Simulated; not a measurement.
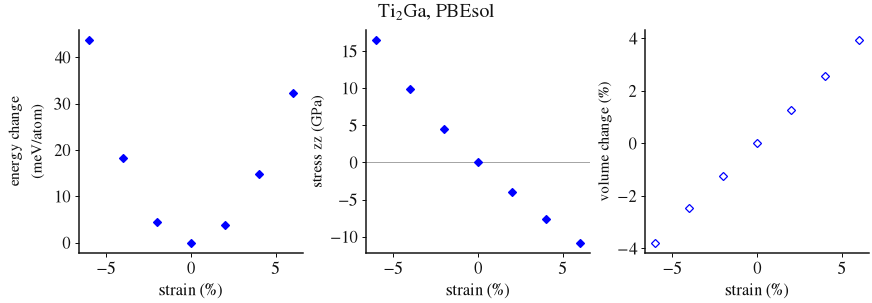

The picture above shows the energy change, stress zz and volume change against strain for Ti₂Ga, space group P6_3/mmc (No. 194).

Cell as given: a = 4.475 Å, b = 4.475 Å, c = 5.386 Å, α = 90.00°, β = 90.00°, γ = 120.00°; 6 atoms.

Computed with an electronic-structure code: energy, stress and cell of a relaxed crystal along a series of strains, atoms and what the cell freedom names relaxed within the symmetry; stress is positive in compression; plane waves with PAW datasets, Γ-centred k mesh; energies extrapolated to zero smearing. Level: PBEsol, no spin polarisation.

wave cutoff 420 eV; k mesh 12×12×8; occupations Gaussian; smearing width 0.1 eV; strain kind uniaxial along c; cell freedom lengths a and b free, angles held.

### Is the starting structure at a minimum along this coordinate?

Yes: the energy rises on both sides of the starting structure, which is therefore a minimum along this path.

### How does the stress zz vary with strain?

It falls from 16.46 GPa at strain −6 % to −10.80 GPa at 6 %, and changes sign near 0 %.

### What does the volume change do across the range?

It rises from −3.78 % at strain −6 % to 3.93 % at 6 %.

### Is there a gap?

No, the levels on the k mesh show a metal at every point.

Wall time of the runs with 6 atoms in the input: PBEsol single point, 14 s; PBEsol cell relaxation (6 runs), 2.4 to 2.6 min each. They ran on one thread of Intel Xeon Platinum 8488C (Sapphire Rapids). This isn't a like-for-like benchmark. The hosts were shared, so the times are rough. The program was a development build.
